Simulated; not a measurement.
# AlNi (C2/m): a series of runs, part 2 of 2

The steps go on from the part before.

## (9) Equation of state, r2SCAN, collinear spin, ferromagnetic start

Potentials or basis: built-in PAW.

No new run: the results of the series are fitted here.

Results:

| Property | Result |
| --- | --- |
| Equilibrium volume | 12.22 Å³/atom |
| Bulk modulus at fixed shape and positions | 160 GPa |
| Pressure derivative of the bulk modulus | 4.4 |

Energy against volume, from the lowest point:
| volume (Å³/atom) | energy (meV/atom) |
| --- | --- |
| 11.705 | 11.71 |
| 11.954 | 3.01 |
| 12.203 | 0.00 |
| 12.452 | 2.11 |
| 12.702 | 8.80 |
| 12.951 | 19.61 |
| 13.200 | 34.10 |

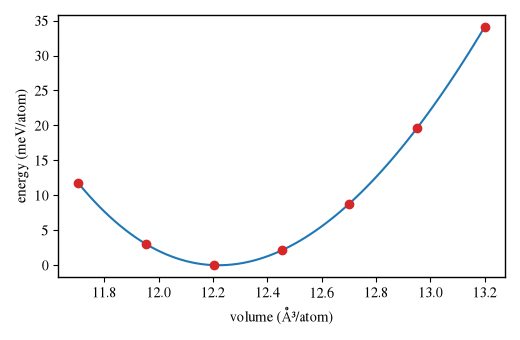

The points and the Birch-Murnaghan fit.

Caveat: the magnetic or orbital state may not be the lowest; the cell was scaled at fixed shape and fractional positions, which overstates the stiffness of a crystal with free parameters, most of all of layers and chains; the PAW data sets were made with another functional, which shifts forces and pressure a little.

## (10) Phonons, PBE, collinear spin, ferromagnetic start

File input.yaml:

```yaml
crystal:
  lattice:
    - [2.300681, -1.39468, 0.0]
    - [2.300681, 1.39468, 0.0]
    - [-1.356451, 0.0, 3.880838]
  atoms:
    - { symbol: Ni, position: [0.5, 0.5, 0.5], spin: 1.0 }
    - { symbol: Al, position: [0.0, 0.0, 0.0] }
hamiltonian:
  xc: pbe
  pseudopotentials: { kind: paw }
magnetization:
  spin_polarized: true
kpoints:
  mp_grid: { grid: [10, 10, 6] }
scf:
  occupations: { method: fermi_dirac, width: 0.05 }
phonons:
  method: dfpt
  qmesh: [2, 2, 2]
  temperatures: { t_max: 1000, t_step: 100 }
  qpath:
    path:
      - [[0.0, 0.0, 0.0], [0.5, 0.5, -1.0], [0.3982815906, 0.3982815906, -1.1452348074], [0.5, 0.5, -0.5], [0.6849786978, 0.3150213022, -0.5]]
      - [[0.3150213022, -0.3150213022, 0.5], [0.0, 0.0, 0.5], [0.6017184094, 0.6017184094, 0.1452348074]]
      - [[0.5, 0.5, -1.0], [0.5939004838, 0.4060995162, -1.0]]
      - [[0.4060995162, -0.4060995162, 0.0], [0.0, 0.0, 0.0], [0.5, 0.0, -0.5]]
      - [[0.5, 0.0, 0.0], [0.0, 0.0, 0.0]]
    npoints: 8
```

Potentials or basis: built-in PAW.

The run is started by

```console
$ dft run input.yaml --threads 2 --pin off --max-ram 5632MiB --backend cpu --events-out ev --progress --plain --runs-dir out
```

Standard output:

```text
Warning: RAYON_NUM_THREADS=2 ignored (pool sized by the plan → 2); use --threads N
Engine: dft, x86_64-unknown-linux-gnu
Pseudopotentials: kind: paw
Pseudopotential: Ni, paw, valence charge 18, recommended cutoff 420 eV (normal), Ni.paw
Pseudopotential: Al, paw, valence charge 3, recommended cutoff 420 eV (normal), Al.paw
Functional definition: PBE
  parameter kappa = 0.804
  parameter beta = 0.06672455060314922
  exchange = pbe_x(kappa = kappa, mu = beta*pi^2/3)
  correlation = pbe_c(beta = beta)
Crystal: 2 atoms, lattice volume = 24.905 Å³
Basis set: ecut = 420 eV, 495 PW (Γ), exchange–correlation on 36×36×60 points (8 copies of the dense FFT grid, shifted against one another)
Bands: 15, of which v1, the nominal top of the filled ones, is band 11 counted from 1 (10 counted from 0)
Symmetry: 4 space group operations
Space group: C2/m (ITA 12), of the structure as read, at distance tolerance 2.9e-5 Å
Magnetic group: BNS 12.58 (UNI 65), of the structure as read, at distance tolerance 2.9e-5 Å
k-points: 172 of 600
Non-local potential: Ni, projectors of the file, l = 0: 3, l = 1: 2, l = 2: 3, l = 3: 1
Non-local potential: Al, projectors of the file, l = 0: 2, l = 1: 2, l = 2: 1
PAW form: soft (Blöchl's): semilocal exchange-correlation on the pseudo side does not see the compensation charge
PAW one-centre angular grid: Ni, 590 points (default); XC on 64 Gauss nodes
PAW one-centre angular grid: Al, 110 points (default); XC on 64 Gauss nodes
Initial density: superposition of atomic densities (chi_scale 0.1, normalization cell)
Starting moments: Σ|m| = 1 μB on 1 of 2 sites
Initial wavefunctions: pseudopotential atomic-orbital guess
Functional: x = pbe(κ = 0.804, μ = 0.2195149727645171), c = pbe(β = 0.06672455060314922)
SCF 1 converged in 12 iterations: F = -6378.040548 eV  dr2 = 5.85e-10
Initial density: read from a saved state, or passed on in memory by an earlier SCF of this step, an earlier step, the calling program or the single point that the run made first
Stability of the state it starts from, as read at its close in the collinear treatment: not read negative (Ritz values of 1 − χ₀K, real part plus size of imaginary part, from 0.68 to 0.73, by its mixing steps under the symmetry group of the SCF that read it); its run was given moments
iter 1 solved again at ethr=1.19e-8 eV; its pass at ethr=3.10e-3 eV (dr2=2.50e-6 eV) is discarded
[... 34 lines left out ...]
E sigma→0 (E₀):  -6378.037208 eV
Entropy (-TS):   -0.006680 eV (-3.340 meV/atom)
Fermi energy:    13.131209 eV
--- Per-component energies (eV) ---
  E_band       = -348.352093
  E_kinetic    = 309.380586
  E_local      = -4691.353490  (includes V_loc(G=0)·N_el)
  E_nonlocal   = 647.935334
  E_hartree    = 2029.882250
  E_xc         = -125.638793
  E_vxc        = -139.736511  (∫ρ·V_xc dr)
  E_paw        = -2100.046813  (= ΣΔE_a)
  E_vpaw       = -534.342785  (= ΣTr[D̂ρ^β])
  E_aug_tail   = 0.000519  (compensation charges beyond the density's cutoff)
  E_ewald      = -2448.193461
  E_smearing   = -0.006680  (= −TS)
  E_closure    = -0.000000  (closes the sum)
  Σ components = -6378.040548   (vs F -6378.040548, Δ=0.00e0)
--- Band table (eV; the first three rows and the last of 344) ---
  k-point 0 ↑: bands = ["-89.9553", "-50.5419", "-50.2456", "-50.2286", "2.2673", "9.5239", "11.2863", "11.4282", "11.5874", "11.7811", "11.9055", "15.8599", "26.6545", "27.0421", "27.9871"]
  k-point 1 ↑: bands = ["-89.9553", "-50.5420", "-50.2456", "-50.2286", "2.5352", "8.7042", "11.0079", "11.2860", "11.5872", "11.7937", "11.9195", "17.4851", "26.2571", "27.4129", "27.6257"]
  k-point 2 ↑: bands = ["-89.9552", "-50.5422", "-50.2456", "-50.2286", "3.2862", "6.9487", "10.7940", "11.2849", "11.5851", "11.8199", "11.9479", "20.5480", "25.8181", "27.1463", "27.7849"]
  k-point 171 ↓: bands = ["-89.9477", "-50.5335", "-50.2972", "-50.2654", "8.0738", "9.6818", "9.8925", "10.8367", "11.3387", "12.7237", "13.6644", "15.5217", "18.4411", "21.5481", "22.3867"]
--- Phonons (Γ-DFPT): 6 representative perturbations + reference (Σ response iterations 18) ---
  ASR residual: 1.153e-4 → 0.000e0 eV/Å²; symmetrization residual: 2.523e-6 eV/Å²
  ASR residual per site (eV/Å²): 1.15e-4 3.46e-5
  Γ frequencies (cm⁻¹): 0.00 0.00 0.00 170.99 213.89 348.73
--- Phonons (arbitrary-q DFPT): 6 irreducible q on the 2×2×2 mesh ---
  q = [0.0000, 0.0000, 0.0000] (star 1, of the zone-centre solve; hermiticity 6.11e-7, symmetrization 2.88e-14): -0.00 -0.00 -0.00 170.99 213.89 348.73
  q = [0.0000, 0.0000, -0.5000] (star 1, 6 solved perturbations on 172 of 600 k-point pairs; hermiticity 5.82e-8, symmetrization 3.49e-13): 83.74 118.14 152.69 189.13 214.45 334.41
  q = [0.0000, -0.5000, 0.0000] (star 2, 6 solved perturbations on 304 of 600 k-point pairs; hermiticity 4.69e-7, symmetrization 1.61e-12): 132.23 182.74 206.13 241.35 291.75 393.02
  q = [0.0000, -0.5000, -0.5000] (star 2, 6 solved perturbations on 304 of 600 k-point pairs; hermiticity 2.91e-7, symmetrization 5.92e-15): 92.14 138.78 187.72 253.35 313.51 401.00
  q = [-0.5000, -0.5000, 0.0000] (star 1, 6 solved perturbations on 172 of 600 k-point pairs; hermiticity 1.88e-7, symmetrization 1.54e-13): 81.42 153.38 199.96 288.02 312.46 413.77
  q = [-0.5000, -0.5000, -0.5000] (star 1, 6 solved perturbations on 172 of 600 k-point pairs; hermiticity 1.64e-7, symmetrization 1.60e-12): 159.66 185.67 211.61 286.05 286.32 408.68
  sum rule: each row above includes the acoustic sum rule's correction from the zone centre's row sums; it moved no ω² by more than (0.82 cm⁻¹)²
  mesh force constants: q→R imaginary residual 1.51e-17; ASR residual 1.153e-4 → 0.000e0 eV/Å²; symmetrization residual 3.914e-15 eV/Å²
  interpolated dispersion: 85 rows × 6 modes
  density of states and harmonic sums: on the 26×26×16 q-mesh, interpolated from the force constants of a 2×2×2 supercell (no non-analytic term)
  largest difference from the sums on the solved wave vectors: F 5.54e-2 eV, S 8.77e-5 and C_V 3.23e-5 eV/K
  zero-point energy: 0.084012 eV/cell   skipped modes (ω ≤ 0): 3   left out of the sums: 4.62e-5 of the cell's modes: C_V's classical limit lies that fraction below 3 k_B per atom; for a crystal, a wire or a layer, F and S can be off by more, and a phonons.interpolated_qmesh denser along its periods is the remedy for the sampling
```

phdos.tsv:

```text
# omega_inv_cm	omega_thz	g_bin_mean(omega)[modes/inv_cm]
# format = dft-phdos/2
# interpolated_qmesh = 26 26 16
# force_constants_supercell = 2 2 2
# published_state_doubts = stability_check_not_made
# lo_to_splitting: not included (the non-analytic LO-TO correction is not applied to the interpolated dynamical matrix; polar crystals: no LO-TO splitting at GAMMA, and LO and other optical branches, acoustic branches and sound speeds, and with them the density of states and the thermodynamics, can be off between the wave vectors that the force constants were sampled on, most near GAMMA; a larger extent of the force constants narrows that region and is not shown to mend the acoustic slopes)
# g_bin_mean(omega): the modes in a bin one row spacing wide, centred on omega, divided by that spacing. A flat band (one whose frequency is the same at every q-point) is counted whole in the row whose bin holds it (on the edge of two bins, in the lower row). The modes of the run's own cell are the sum of g_bin_mean times the row spacing in inv_cm (a plain sum, not the trapezoid rule); for a one-atom cell on a GAMMA-only q-mesh every row is zero, so that sum is 0, not 3
0.000000	0.000000	9.916406e-9
0.827538	0.024809	2.578265e-7
1.655076	0.049618	9.718077e-7
2.482614	0.074427	2.161776e-6
3.310152	0.099236	3.827733e-6
4.137690	0.124045	5.969676e-6
[... 493 lines left out ...]
412.941416	12.379672	5.099764e-4
413.768954	12.404481	3.060015e-5
```

Run time: 4.4 min. Hardware: 2 threads of Intel Xeon at 2.70GHz, shared host; peak memory 0.98 GiB.

Results:

```yaml
Free_energy: -6378.0405 eV
Band_gap_on_the_k_mesh: none (metal or under the smearing width)
Net_moment: 0.00 μB per cell
Absolute_moment: 0.00 μB per cell
Highest_phonon_frequency: 414 cm⁻¹
```

Levels at points of the mesh, in eV from the Fermi level:
Spin up:
| k point | band 8 | band 9 | band 10 | band 11 | band 12 | band 13 | band 14 | band 15 |
| --- | --- | --- | --- | --- | --- | --- | --- | --- |
| (0.00, 0.00, 0.00) | -1.70 | -1.54 | -1.35 | -1.23 | 2.73 | 13.52 | 13.91 | 14.86 |
| (0.00, 0.00, -0.50) | -1.85 | -1.55 | -1.30 | -1.17 | 9.64 | 12.51 | 13.72 | 13.85 |
| (0.00, -0.50, 0.00) | -2.49 | -1.57 | -0.48 | 0.38 | 2.78 | 5.63 | 7.74 | 10.59 |
| (0.00, -0.50, -0.50) | -2.19 | -1.48 | -0.61 | -0.48 | 1.08 | 3.65 | 8.42 | 10.69 |
| (-0.50, -0.50, 0.00) | -2.27 | -1.66 | -0.41 | 0.48 | 1.26 | 4.76 | 6.89 | 9.78 |
| (-0.50, -0.50, -0.50) | -2.29 | -1.79 | -0.41 | 0.53 | 2.39 | 5.31 | 8.42 | 9.26 |
Spin down:
```tsv
k point	band 9	band 10	band 11	band 12	band 13	band 14
(0.00, 0.00, 0.00)	-1.54	-1.35	-1.23	2.73	13.52	13.91
(0.00, 0.00, -0.50)	-1.55	-1.30	-1.17	9.64	12.51	13.72
(0.00, -0.50, 0.00)	-1.57	-0.48	0.38	2.78	5.63	7.74
(0.00, -0.50, -0.50)	-1.48	-0.61	-0.48	1.08	3.65	8.42
(-0.50, -0.50, 0.00)	-1.66	-0.41	0.48	1.26	4.76	6.89
(-0.50, -0.50, -0.50)	-1.79	-0.41	0.53	2.39	5.31	8.42
```

Phonon frequencies in cm⁻¹ (negative: imaginary):
```
                 q point              frequencies
   (0.000, 0.000, 0.000)        0 0 0 171 214 349
  (0.000, 0.000, -0.500)   84 118 153 189 214 334
  (0.000, -0.500, 0.000)  132 183 206 241 292 393
 (0.000, -0.500, -0.500)   92 139 188 253 314 401
 (-0.500, -0.500, 0.000)   81 153 200 288 312 414
(-0.500, -0.500, -0.500)  160 186 212 286 286 409
```

Caveat: the q mesh is small, so phonon branches between its points and thermal values are rough.
